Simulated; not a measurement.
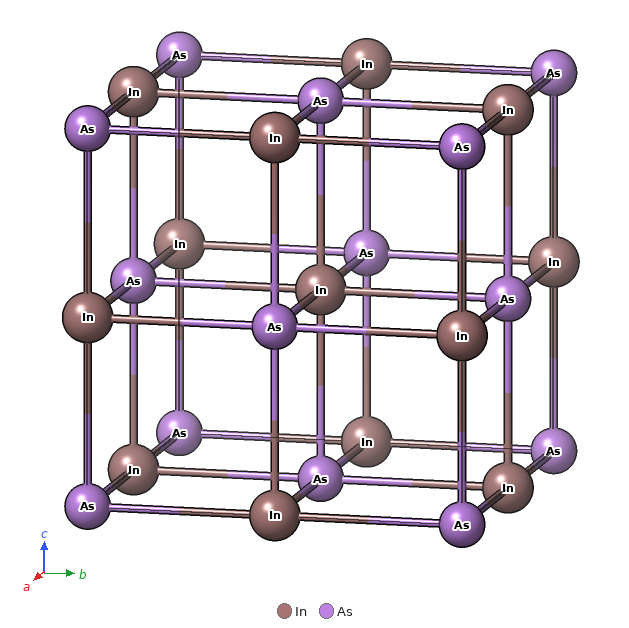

A ball-and-stick rendering, viewed slightly off an axis. The conventional unit cell is drawn as a box.

Edges and angles: a = 5.755 Å, b = 5.755 Å, c = 5.755 Å, α = 90.00°, β = 90.00°, γ = 90.00°.

Q: Read off the composition.

A: InAs. The cell holds 4 In, 4 As, counting shared atoms by their share.

Q: What lattice type does the structure have?

A: Face-centred cubic.

Q: What space-group symmetry does the structure have?

A: Fm-3m (No. 225), with In on 4b and As on 4a.

Q: To which structure type does it belong?

A: Rock salt (NaCl type).

The initial geometry was a structure listed in the Materials Project. Earlier steps of the study may have refined or changed the cell and positions. It went into a calculation with the program.

Time and hardware: the r2SCAN single point behind this (2 atoms in its input) needed 3 s (wall time) on one thread of Arm Neoverse V2, with a peak memory of 0.41 GiB. The host was shared, and the program was a development build.
